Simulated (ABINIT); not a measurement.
# Cu: single-point calculation

System: Cu (P-1, 2 atoms in the cell).
Method: Kohn-Sham DFT of a periodic cell, PBE, JTH PAW PBE v2.0, no spin polarisation (ABINIT 10.8.3).

The structure derives from a Materials Project entry.

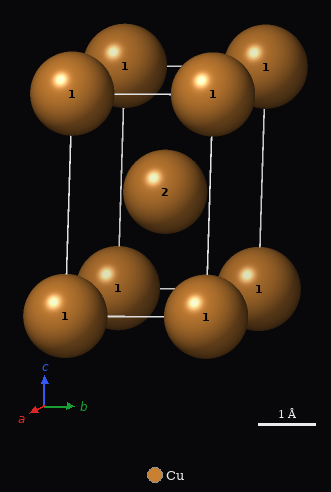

The structure (spheres-only view of the cell of the calculation, seen slightly off an axis; atoms are numbered from 1 in the order of the input). An atom can appear more than once, as a periodic image.

## Summary

| quantity | value |
| --- | --- |
| outcome | converged |
| space group (tolerance 0.01 Å) | P-1 (2) |
| electrons treated | 38 |
| free energy | −10773.6249 eV |
| Fermi energy | 7.479 eV |
| gap on the k-point mesh | none (metallic) |
| pressure | 8.17 GPa |
| largest force (length of the vector) | 0.059 eV/Å |
| hardware | 1 thread of Arm Neoverse V1, 24 GiB of memory available, shared host |
| wall time | 6.6 min |
| peak memory | 0.36 GiB |

## Notes

The cell is under a pressure of 8.2 GPa at this level, so it is not at its volume of zero pressure.

## Input file
```
# Pseudopotentials
pp_dirpath "./"
pseudos "Cu.GGA_PBE-JTH.xml"

# Structure
acell 3*1.0 Angstrom
rprim
    -1.5174913400     1.3756329300     1.4026501800
     1.4751075000    -1.4270945600     1.4121680500
     2.9027529500     2.7128816000    -0.0983950600
ntypat 1
znucl 29
natom 2
typat 1 1
xred
     0.9968402300     0.9996498300     0.0007723400
     0.5031597700     0.5003501700     0.4992276600
chkprim 0
chksymtnons 0
tolsym 1.0e-6

# Plane-wave basis
ecut 26.0
pawecutdg 48.0
pawxcdev 0

# k points
kptopt 1
ngkpt 11 11 7
nshiftk 1
shiftk 0.0 0.0 0.0

# Exchange and correlation
ixc 11

# Bands and occupations
nband 23
occopt 3
tsmear 0.05 eV

# SCF cycle
nstep 100
tolvrs 1.0e-9

# Output
iomode 3
prtwf 0
prteig 0
prtebands 0
enunit 1
prtden 1
prtvha 1
prtvclmb 1
prtpot 1
```

Launched with:
```bash
abinit run.abi > log 2>&1
```

## Log
```
.Version 10.8.3 of ABINIT
 Symmetries : space group P-1 (#  2); Bravais aP (primitive triclinic)
================================================================================
 Values of the parameters that define the memory need of the present run
     intxc =       0    ionmov =       0      iscf =      17    lmnmax =      18
     lnmax =       6     mgfft =      36  mpssoang =       3    mqgrid =    3001
     natom =       2  nloc_mem =       2    nspden =       1   nspinor =       1
    nsppol =       1      nsym =       2    n1xccc =       1    ntypat =       1
    occopt =       3   xclevel =       2
       mpw =         992          nfft =       20736          nkpt =         424
 PAW method is used; the additional fine FFT grid is defined by:
   mgfftf=        48    nfftf =     43200
================================================================================
================================================================================

--------------------------------------------------------------------------------
------------- Echo of variables that govern the present computation ------------
--------------------------------------------------------------------------------
 -outvars: echo values of preprocessed input variables --------
            acell      1.8897261259E+00  1.8897261259E+00  1.8897261259E+00 Bohr
              amu      6.35460000E+01
          chkprim           0
      chksymtnons           0
             ecut      2.60000000E+01 Hartree
           enunit           1
                       outvar_i_n : Printing only first  50 k-points.
              ixc          11
                       outvar_i_n : Printing only first  50 k-points.
         kptrlatt       11    0    0      0   11    0      0    0    7
          kptrlen      5.16027215E+01
            natom           2
            nband          23
            ngfft          24      24      36
          ngfftdg          30      30      48
             nkpt         424
            nstep         100
             nsym           2
           ntypat           1
                       prtocc : prtvol=0, do not print more k-points.
           occopt           3
        pawecutdg      4.80000000E+01 Hartree
         pawxcdev           0
        prtebands           0
           prteig           0
           prtpot           1
         prtvclmb           1
           prtvha           1
            prtwf           0
            rprim     -1.5174913400E+00  1.3756329300E+00  1.4026501800E+00
                       1.4751075000E+00 -1.4270945600E+00  1.4121680500E+00
                       2.9027529500E+00  2.7128816000E+00 -9.8395060000E-02
          spgroup           2
           tolsym      1.00000000E-06
           tolvrs      1.00000000E-09
           tsmear      1.83746611E-03 Hartree
            typat      1  1
           useylm           1
                       outvars : Printing only first  50 k-points.
           xangst     -3.5863542568E-02 -5.3213320986E-02  2.8098156847E+00
                       1.4236642576E+00  1.3324616760E+00  1.3632141303E+00
            xcart     -6.7772273359E-02 -1.0055860291E-01  5.3097821084E+00
                       2.6903355420E+00  2.5179876409E+00  2.5761013572E+00
             xred      9.9684023000E-01  9.9964983000E-01  7.7234000000E-04
                       5.0315977000E-01  5.0035017000E-01  4.9922766000E-01
            znucl       29.00000

================================================================================

 chkinp: Checking input parameters for consistency.

================================================================================
== DATASET  1 ==================================================================

--- !DatasetInfo
iteration_state: {dtset: 1, }
dimensions: {natom: 2, nkpt: 424, mband: 23, nsppol: 1, nspinor: 1, nspden: 1, mpw: 992, }
cutoff_energies: {ecut:  26.0, pawecutdg:  48.0, }
electrons: {nelect:   3.80000000E+01, charge:   0.00000000E+00, occopt:   3.00000000E+00, tsmear:   1.83746611E-03, }
meta: {optdriver: 0, ionmov: 0, optcell: 0, iscf: 17, paral_kgb: 0, }
...

 Exchange-correlation functional for the present dataset will be:
  GGA: Perdew-Burke-Ernzerhof functional - ixc=11
  J.P.Perdew, K.Burke, M.Ernzerhof, PRL 77, 3865 (1996)

 Real(R)+Recip(G) space primitive vectors, cartesian coordinates (Bohr,Bohr^-1):
 R(1)= -2.8676430  2.5995695  2.6506247  G(1)= -0.0854227  0.0982384  0.1885067
 R(2)=  2.7875492 -2.6968179  2.6686109  G(2)=  0.0912081 -0.0907835  0.1877106
 R(3)=  5.4854081  5.1266032 -0.1859397  G(3)=  0.0912951  0.0974907  0.0031570
 Unit cell volume ucvol=  1.5428524E+02 bohr^3
 Angles (23,13,12)=  8.84294084E+01  9.47149892E+01  1.11044376E+02 degrees

 Coarse grid specifications (used for wave-functions):

 getcut: wavevector=  0.0000  0.0000  0.0000  ngfft=  24  24  36
         ecut(hartree)=     26.000   => boxcut(ratio)=   2.08938

 Fine grid specifications (used for densities):

 getcut: wavevector=  0.0000  0.0000  0.0000  ngfft=  30  30  48
         ecut(hartree)=     48.000   => boxcut(ratio)=   2.04415

--- Pseudopotential description ------------------------------------------------
- pspini: atom type   1  psp file is ./Cu.GGA_PBE-JTH.xml
 Pseudopotential format is: paw10
 basis_size (lnmax)=  6 (lmn_size= 18), orbitals=   0   0   1   1   2   2
 Spheres core radius: rc_sph= 2.00090475
 Shapefunction is SIN type: shapef(r)=[sin(pi*r/rshp)/(pi*r/rshp)]**2
 Radius for shape functions =  1.80603571
 Compensation charge density is not taken into account in XC energy/potential

   2.82807967E+03                                ecore*ucvol(ha*bohr**3)
--------------------------------------------------------------------------------

================================================================================

--- !BeginCycle
iteration_state: {dtset: 1, }
solver: {iscf: 17, nstep: 100, nline: 4, wfoptalg: 10, }
tolerances: {tolvrs: 1.00E-09, }
...

     iter   Etot(hartree)      deltaE(h)  residm     nres2
 ETOT  1  -387.32734792911    -3.873E+02 5.209E+01 2.118E+01
 ETOT  2  -396.96800489696    -9.641E+00 4.293E-01 3.649E+02
 ETOT  3  -396.26526723147     7.027E-01 2.906E-01 1.017E+02
 ETOT  4  -395.93559765056     3.297E-01 1.334E-01 2.986E+00
 ETOT  5  -395.92840676953     7.191E-03 7.991E-02 8.470E-01
 ETOT  6  -395.92705200981     1.355E-03 1.639E-02 7.532E-01
 ETOT  7  -395.92342616350     3.626E-03 6.850E-03 7.771E-03
 ETOT  8  -395.92342222915     3.934E-06 3.717E-03 2.154E-03
 ETOT  9  -395.92343470880    -1.248E-05 2.607E-03 4.640E-03
 ETOT 10  -395.92341214963     2.256E-05 7.950E-04 5.599E-05
 ETOT 11  -395.92341232761    -1.780E-07 1.136E-03 1.723E-05
 ETOT 12  -395.92341232689     7.219E-10 7.738E-04 7.047E-06
 ETOT 13  -395.92341233198    -5.087E-09 1.089E-03 7.233E-07
 ETOT 14  -395.92341233280    -8.210E-10 1.736E-03 1.554E-07
 ETOT 15  -395.92341233283    -3.405E-11 1.642E-03 2.414E-08
 ETOT 16  -395.92341233284    -4.661E-12 1.587E-03 5.680E-10

 At SCF step   16       nres2   =  5.68E-10 < tolvrs=  1.00E-09 =>converged.

 Cartesian components of stress tensor (hartree/bohr^3)
  sigma(1 1)= -3.05255513E-04  sigma(3 2)= -1.56946597E-04
  sigma(2 2)= -2.51854492E-04  sigma(3 1)= -1.56435742E-04
  sigma(3 3)= -2.75637272E-04  sigma(2 1)= -1.48873709E-04

--- !ResultsGS
iteration_state: {dtset: 1, }
comment   : Summary of ground state results
lattice_vectors:
- [ -2.8676430,   2.5995695,   2.6506247, ]
- [  2.7875492,  -2.6968179,   2.6686109, ]
- [  5.4854081,   5.1266032,  -0.1859397, ]
lattice_lengths: [   4.69116,    4.70794,    7.51042, ]
lattice_angles: [ 88.429,  94.715, 111.044, ] # degrees, (23, 13, 12)
lattice_volume:   1.5428524E+02
convergence: {deltae: -4.661E-12, res2:  5.680E-10, residm:  1.587E-03, diffor: null, }
etotal    :  -3.95923412E+02
entropy   :   0.00000000E+00
fermie    :   2.74854965E-01
cartesian_stress_tensor: # hartree/bohr^3
- [ -3.05255513E-04,  -1.48873709E-04,  -1.56435742E-04, ]
- [ -1.48873709E-04,  -2.51854492E-04,  -1.56946597E-04, ]
- [ -1.56435742E-04,  -1.56946597E-04,  -2.75637272E-04, ]
pressure_GPa:   8.1668E+00
xred      :
- [  9.9684E-01,   9.9965E-01,   7.7234E-04, Cu]
- [  5.0316E-01,   5.0035E-01,   4.9923E-01, Cu]
cartesian_forces: # hartree/bohr
- [ -6.70603653E-04,  -6.80963123E-04,   6.46611780E-04, ]
- [  6.70603653E-04,   6.80963123E-04,  -6.46611780E-04, ]
force_length_stats: {min:   1.15391803E-03, max:   1.15391803E-03, mean:   1.15391803E-03, }
...

 Integrated electronic density in atomic spheres:
 ------------------------------------------------
 Atom  Sphere_radius  Integrated_density
    1        2.00090         17.39020538
    2        2.00090         17.39020538

================================================================================

 ----iterations are completed or convergence reached----

 Mean square residual over all n,k,spin=   28.356E-08; max=  15.874E-04
 reduced coordinates (array xred) for    2 atoms
       0.996840230000      0.999649830000      0.000772340000
       0.503159770000      0.500350170000      0.499227660000
 rms dE/dt=  4.4531E-03; max dE/dt=  7.2898E-03; dE/dt below (all hartree)
    1      -0.001866766085     -0.001692648077      0.007289793259
    2       0.001866766085      0.001692648077     -0.007289793259

 cartesian coordinates (angstrom) at end:
    1     -0.03586354256848    -0.05321332098621     2.80981568471403
    2      1.42366425756848     1.33246167598621     1.36321413028597

 cartesian forces (hartree/bohr) at end:
    1     -0.00067060365254    -0.00068096312289     0.00064661178045
    2      0.00067060365254     0.00068096312289    -0.00064661178045
 frms,max,avg= 6.6621489E-04 6.8096312E-04   0.000E+00  0.000E+00  0.000E+00 h/b

 cartesian forces (eV/Angstrom) at end:
    1     -0.03448382629410    -0.03501653167783     0.03325011462767
    2      0.03448382629410     0.03501653167783    -0.03325011462767
 frms,max,avg= 3.4258147E-02 3.5016532E-02   0.000E+00  0.000E+00  0.000E+00 e/A
 length scales=  1.889726125908  1.889726125908  1.889726125908 bohr
              =  1.000000000000  1.000000000000  1.000000000000 angstroms
 Fermi (or HOMO) energy (eV) =   7.47918   Average Vxc (eV)= -12.17309
 Eigenvalues (   eV  ) for nkpt= 424  k points:
 kpt#   1, nband= 23, wtk=  0.00118, kpt=  0.0000  0.0000  0.0000 (reduced coord)
-105.19481 -105.17351  -62.64494  -62.53615  -62.49858  -62.49055  -62.48840  -62.48726
  -2.14643    2.32047    3.66583    4.05697    4.37356    4.51054    5.18088    5.26928
   5.50875    5.51185    6.18690    6.96421   12.33942   25.18996   25.56814
 prteigrs : prtvol=0 or 1, do not print more k-points.

--- !EnergyTerms
iteration_state     : {dtset: 1, }
comment             : Components of total free energy in Hartree
kinetic             :  2.19646063859837E+01
hartree             :  8.09730223038787E+01
xc                  : -5.50627146883177E+00
Ewald energy        : -2.44846823270075E+02
psp_core            :  1.83302027859224E+01
local_psp           : -2.02337570961899E+02
PAW spherical_terms : -6.45004390910377E+01
internal            : -3.95923273316059E+02
'-kT*entropy'       : -1.44875372001833E-04
total_energy        : -3.95923418191431E+02
total_energy_eV     : -1.07736250562361E+04
...

--- !EnergyTermsDC
iteration_state     : {dtset: 1, }
comment             : '"Double-counting" decomposition of free energy'
band_energy         : -3.95027799247821E+01
Ewald energy        : -2.44846823270075E+02
psp_core            :  1.83302027859224E+01
xc_dc               : -7.93705084103248E+01
PAW spherical_terms : -5.05333586382042E+01
internal            : -3.95923267457464E+02
'-kT*entropy'       : -1.44875372001833E-04
total_energy_dc     : -3.95923412332836E+02
total_energy_dc_eV  : -1.07736248968156E+04
...

--- !EnergyTermsWithPAWCore
iteration_state     : {dtset: 1, }
comment             : 'Components of total free energy, including PAW core contributions'
Total energy        : -3.30996980247063E+03
Total energy DC     : -3.30996979661204E+03
Total energy (eV)   : -9.00688667575618E+04
Total energy DC (eV): -9.00688665981413E+04
...

 Cartesian components of stress tensor (hartree/bohr^3)
  sigma(1 1)= -3.05255513E-04  sigma(3 2)= -1.56946597E-04
  sigma(2 2)= -2.51854492E-04  sigma(3 1)= -1.56435742E-04
  sigma(3 3)= -2.75637272E-04  sigma(2 1)= -1.48873709E-04

-Cartesian components of stress tensor (GPa)         [Pressure=  8.1668E+00 GPa]
- sigma(1 1)= -8.98092727E+00  sigma(3 2)= -4.61752830E+00
- sigma(2 2)= -7.40981497E+00  sigma(3 1)= -4.60249844E+00
- sigma(3 3)= -8.10952853E+00  sigma(2 1)= -4.38001573E+00

== END DATASET(S) ==============================================================
================================================================================

 -outvars: echo values of variables after computation  --------
            acell      1.8897261259E+00  1.8897261259E+00  1.8897261259E+00 Bohr
           etotal     -3.9592341233E+02
            fcart     -6.7060365254E-04 -6.8096312289E-04  6.4661178045E-04
                       6.7060365254E-04  6.8096312289E-04 -6.4661178045E-04
            rprim     -1.5174913400E+00  1.3756329300E+00  1.4026501800E+00
                       1.4751075000E+00 -1.4270945600E+00  1.4121680500E+00
                       2.9027529500E+00  2.7128816000E+00 -9.8395060000E-02
           strten     -3.0525551346E-04 -2.5185449174E-04 -2.7563727238E-04
                      -1.5694659700E-04 -1.5643574225E-04 -1.4887370883E-04
           xangst     -3.5863542568E-02 -5.3213320986E-02  2.8098156847E+00
                       1.4236642576E+00  1.3324616760E+00  1.3632141303E+00
             xred      9.9684023000E-01  9.9964983000E-01  7.7234000000E-04
                       5.0315977000E-01  5.0035017000E-01  4.9922766000E-01
 Calculation completed.
```
